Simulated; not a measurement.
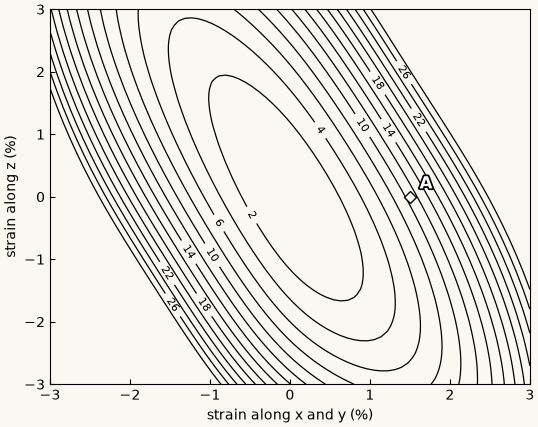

W₃O (Pm-3n, No. 223; 8 atoms in the cell). The cell is strained homogeneously, by one strain along x and y and another along z, with fractional coordinates fixed (x, y and z along the cube axes). The first coordinate is: strain along x and y; the second: strain along z. The scan uses a 5 × 5 grid. Points are written as (first, second). Energies: meV/atom, counted from the lowest grid point. These are results of an electronic-structure code, DFT PBEsol, scalar-relativistic, plane waves, PAW, not measurements. Settings: cutoff 420 eV, k-mesh 8×8×8, gaussian smearing 0.15 eV, no spin polarisation.

Drawn: contour lines labelled in meV/atom (none above 28), the point A. Between grid points the surface is interpolated.

Which way does the force act at A, and how strong is it?

A, at (1.5 %, 0.0 %), is not a stationary point. The computed force is 14 meV/atom for each 1 % towards smaller values of strain along x and y and 5.8 meV/atom for each 1 % towards smaller values of strain along z.
